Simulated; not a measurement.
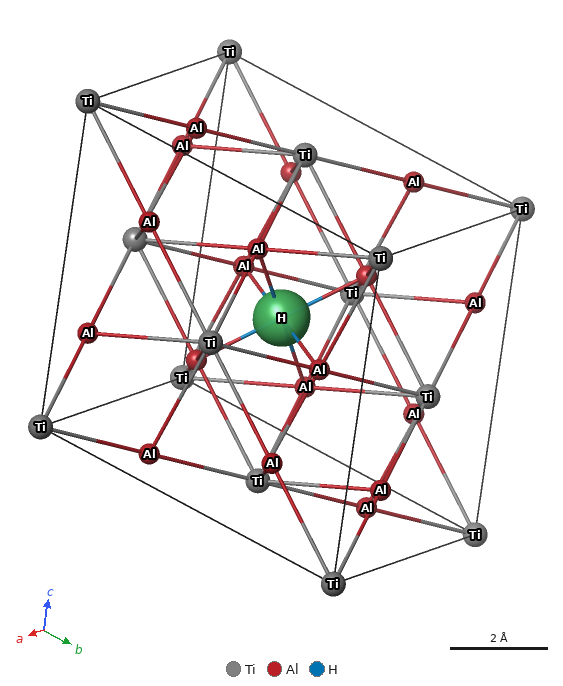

Figure 1: Ti4Al12H (cell with a defect). Isosurface of the ELF at 0.75 (green), seen slightly off an axis. Core shells and regions of very low density are left out. Sticks mark near contacts.

Computed without spin polarisation.

Theory: DFT PBE, scalar-relativistic, plane waves, PAW.

**Where are the electrons localised?**

The surface consists of one region around a hydrogen nucleus, counted in one cell of 17 atoms. Any copies at cell faces, edges or corners count once. Profiles from the grid: Al–H (1.99 Å): the ELF climbs to about 1 towards the hydrogen. Ti–Al (2.81 Å): the ELF is about 0.40 at the midpoint.

**Metal or insulator at this level of theory?**

It has no gap at the Fermi level in this calculation.

Cost: the PBE relaxation behind this (17 atoms in its input) took 11 s on 4 threads of AMD EPYC 9R45 (Zen 5), with a peak memory of 0.99 GiB. The host was shared, so the time is rough. The program was a development build.
